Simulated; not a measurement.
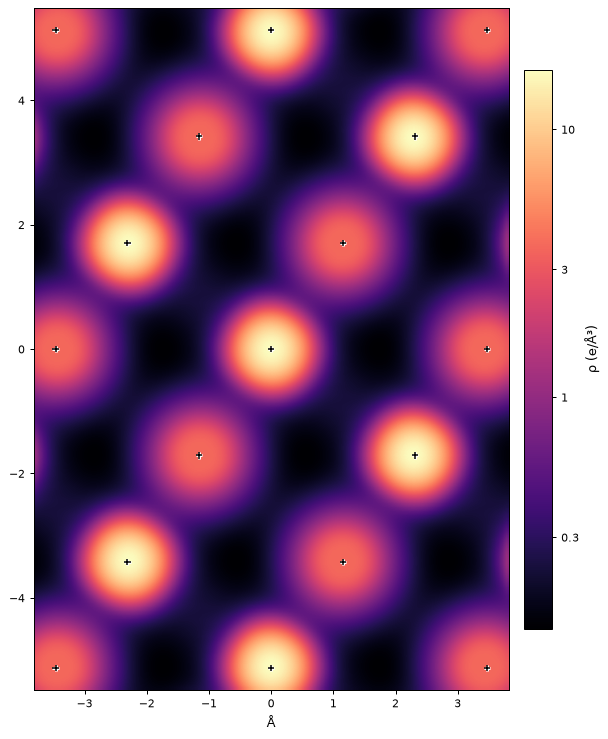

The valence charge density (pseudo) on a plane through atoms (crosses mark nuclei in the plane).

Method: DFT, PBE, PAW with the program's default frozen-core files, scalar-relativistic.

Candidates:
A. ZrO$_{2}$, a = 3.64 Å, b = 3.64 Å, c = 5.25 Å, α = 90.00°, β = 90.00°, γ = 90.00°. Space group P4₂/nmc; computed pressure about −4 GPa in this cell.
B. Si$_{2}$Mo, a = 4.48 Å, b = 4.57 Å, c = 4.47 Å, α = 90.00°, β = 118.45°, γ = 90.00°. Space group C2/m; changed on purpose from its base cell (equal xy, yz and zx shear strains of -2 %, PAW files); computed pressure about 3 GPa in this cell; computed without spin polarisation.
C. VN, a = 2.96 Å, b = 2.96 Å, c = 6.94 Å, α = 90.00°, β = 90.00°, γ = 120.00°. Space group R-3m; changed on purpose from its base cell (equal xy, yz and zx shear strains of -3 %, PAW files); computed pressure about −2 GPa in this cell; the program warned that a starting moment wasn't kept; spin-polarised, but the moments vanished.

**Which system is this?**

Candidate C: VN on the (110) plane of the conventional cell, which holds V and N. V–N (2.06 Å): ρ is about 0.56 e/Å³ halfway.

Time and hardware: 3 timed runs behind this (inputs of 2 to 6 atoms) took 3.7 to 28 s of wall time each, on 1 to 2 threads of Arm Neoverse V1. Launch command of the longest: `dft run input.yaml --threads 1 --pin off --max-ram 6144MiB --backend cpu --events-out ev --progress --plain --runs-dir out`. The hosts were shared, and the program was a development build.
